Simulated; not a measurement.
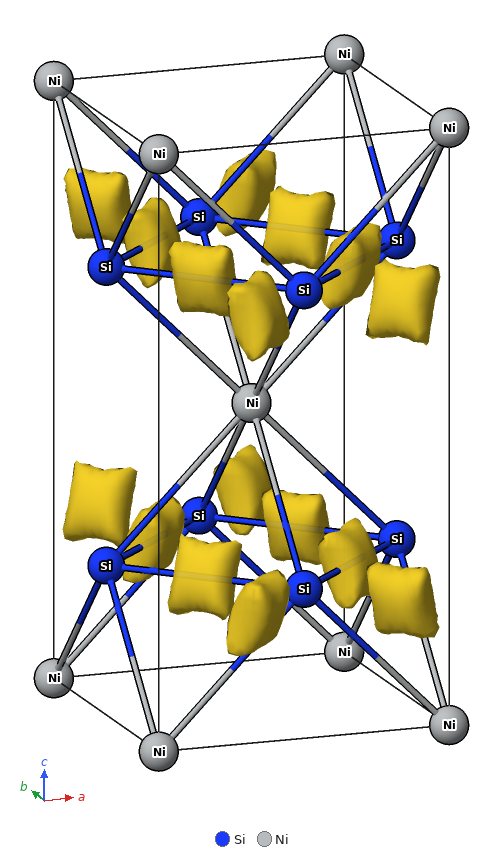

Figure 1: Si2Ni. Isosurface of the ELF at 0.75 (yellow), seen slightly off an axis. Core shells and regions of very low density are left out. Sticks mark near contacts.

Space group I4/mmm; computed pressure about 5 GPa in this cell; computed without spin polarisation.

Method: DFT PBEsol, scalar-relativistic, plane waves, PAW.

Where are the electrons localised?

The ELF exceeds this value in eight regions between bonded Si–Si atoms, counted in one cell of 6 atoms. Any copies at cell faces, edges or corners count once.

Values along some short contacts:
Si–Ni (2.40 Å): the ELF peaks at about 0.75 in the valence shell of Si, 0.9 Å from its nucleus, and is about 0.50 at the midpoint. Si–Si (2.40 Å): the ELF peaks at about 0.80 between the atoms.

Does the calculation give a band gap?

It is metallic or semimetallic at this level of theory: no gap opens.

Run time: the PBEsol single point behind this (3 atoms in its input) needed 23 s of wall time on one thread of Intel Xeon Platinum 8259CL (Skylake/Cascade Lake), with a peak memory of 0.59 GiB. The host was shared, and the program was a development build.
